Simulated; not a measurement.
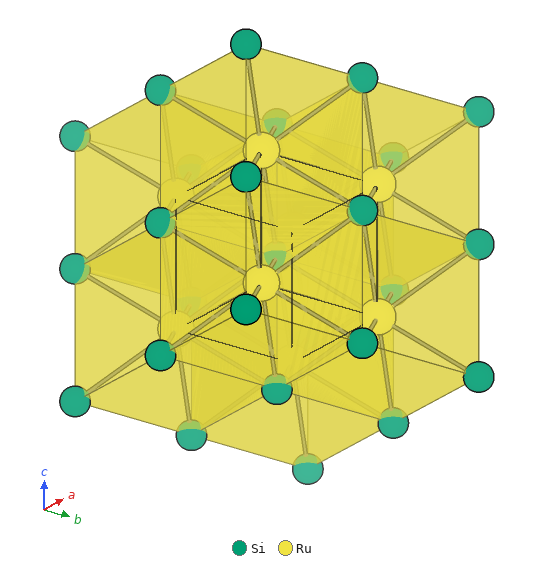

Shown here is a polyhedral view of the crystal, taken from a general direction. Thin lines show the simulation cell, with boundary atoms drawn in all their periodic places. A few atoms beyond the faces are included.

Input for the calculation:
```yaml
crystal:
  lattice:
    - [2.9653190831, 0.0, 0.0]
    - [0.0, 2.9653190831, 0.0]
    - [0.0, 0.0, 2.9653190831]
  atoms:
    - { symbol: Si, position: [0.5, 0.5, 0.5] }
    - { symbol: Ru, position: [0.0, 0.0, 0.0] }
basis:
  ecutwfc: 420
kpoints:
  mp_grid: { grid: [14, 14, 14] }
hamiltonian:
  xc: pbesol
scf:
  occupations: { method: gaussian, width: 0.1 }
output:
  forces: true
  stress: true
  eigenvalues: true
```
Run as:
```sh
dft run input.yaml --threads 1 --pin off --max-ram 1331MiB --backend cpu --events-out ev --progress --plain --runs-dir out
```

Electronic-structure method: DFT PBEsol, scalar-relativistic, plane waves, PAW. Parameters: plane-wave cutoff 420 eV, a 14×14×14 grid in reciprocal space, Gaussian smearing of 0.1 eV, no spin polarisation.

Metal or not?

Answer. No gap: in this calculation bands cross the Fermi level.

Under what pressure is the structure?

Answer. The computed pressure is -13.8 GPa (stretched: it would shrink).

The model was built from a structure listed in the Materials Project. The cell was then strained or its atoms displaced on purpose. It was the input of a calculation with the program.

At this level of theory the cell isn't at rest (stretched, at -14 GPa), so its distances can differ from those at equilibrium, the more so the softer the solid.

The PBEsol single point behind this (2 atoms in its input) took 5.7 s of wall time on one thread (processor not recorded). The program was a development build.
